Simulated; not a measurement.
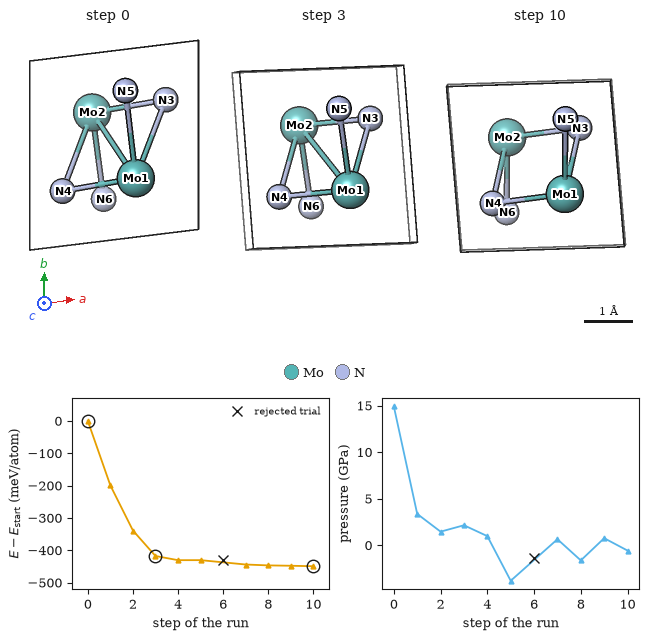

Frames of a relaxation of crystalline MoN₂ (set up in P1), marked on the history of the run. Style: ball-and-stick. Shown: the cell of the calculation, reduced to other axes, along the c axis. Lengths and directions refer to the drawn axes.

Case: cell sheared at random, sigma 0.1, atoms nudged by 0.01 Å; relaxed back.

These are results of DFT PBEsol, scalar-relativistic, plane waves, PAW, not measurements.

The input:
```yaml
crystal:
  lattice:
    - [4.5419684954, -1.1797916524, 0.5283495695]
    - [4.8958336165, 2.4046210296, 0.8967640797]
    - [-0.9825928144, 0.2636217859, 3.899327449]
  atoms:
    - { symbol: Mo, position: [0.3768806876, 0.3720121644, 0.6887242436] }
    - { symbol: Mo, position: [0.6227505463, 0.6306479766, 0.3125923101] }
    - { symbol: "N", position: [0.1967107306, 0.1948359267, 0.2929321831] }
    - { symbol: "N", position: [0.8033591778, 0.8063885813, 0.7091509989] }
    - { symbol: "N", position: [0.4447044755, 0.4335635773, 0.2187167848] }
    - { symbol: "N", position: [0.5555943823, 0.5625517737, 0.7778834795] }
basis:
  ecutwfc: 420
kpoints:
  mp_grid: { grid: [10, 10, 10] }
hamiltonian:
  xc: pbesol
scf:
  occupations: { method: gaussian, width: 0.15 }
output:
  forces: true
  stress: true
  eigenvalues: true
  write_density: true
  write_potential: true
  elf: true
  volumetric_format: npy
relax:
  adjacent_minimum: "off"
  f_tol: 0.01
  max_steps: 80
  cell: { stress_tol: 0.1 }
```

Launched with:
```bash
dft run input.yaml --threads 2 --pin off --max-ram 5120MiB --backend cpu --events-out ev --progress --plain --runs-dir out
```

### Describe the path.

The run was cut off at its time limit before the relaxation converged, so the last structure is only a point on the way. The energy falls by 449 meV per atom in 9 accepted moves (10 points after the start). The largest force component goes from 3 to 0.13 eV/Å. Pressure: 14.91 GPa at the start and −0.56 GPa at the end. The line search rejected the trial step at point 6 of the run, counted from 0. N6 moves most relative to the cell: 0.54 Å roughly along −a. Largest moves by element: N 0.54 Å, Mo 0.14 Å. Cell: a 3.621 → 3.499 Å (−3.4 %), b 4.030 → 3.558 Å (−11.7 %), c 4.722 → 5.324 Å (+12.7 %), α 81.8° → 80.6°, β 81.8° → 81.2°, γ 82.0° → 91.3°. Volume −3.7 %. Among the contacts that change: Mo1–Mo2 2.804 → 3.140 Å, Mo1–N6 1.787 → 2.058 Å, Mo2–N5 1.821 → 2.058 Å, Mo1–Mo2 (another image) 2.975 → 3.174 Å. Among the angles between lasting bonds that change: N4–Mo1–N5 80.1° → 99.9°, N4–Mo1–N5 101.6° → 83.0°, N4–Mo1–N6 123.7° → 141.8°. Within 0.06 Å the space group is P-1 at the start and P-1 at the end; at a tighter tolerance it can be lower. From step 0 to 3: N atoms move most (0.10 Å), volume +1.9 %, energy −417 meV per atom. From step 3 to 10: N atoms move most (0.46 Å), volume −5.5 %, energy −31.6 meV per atom.

```
step  E − E(0), meV/atom  largest force component, eV/Å  pressure, GPa  volume, Å³/atom      note
   0                0.00                         3.0427          14.91           11.168          
   1             -199.25                         1.5674           3.37           11.543          
   2             -338.60                         0.6881           1.47           11.500          
   3             -417.41                         0.5779           2.16           11.379          
   4             -430.30                         0.7486           0.99           11.227          
   5             -430.23                         0.3305          -3.80           11.268          
   6             -429.38                         0.5970          -1.39           10.965  rejected
   7             -443.73                         0.2085           0.65           10.908          
   8             -446.44                         0.0971          -1.62           10.882          
   9             -447.55                         0.0657           0.77           10.808          
  10             -449.03                         0.1255          -0.56           10.757
```

The PBEsol cell relaxation behind this (6 atoms in its input) was stopped at its time limit after 11 min of wall time on 2 threads of Intel Xeon Platinum 8488C (Sapphire Rapids), with a peak memory of 1.1 GiB. The host was shared, and the program was a development build.
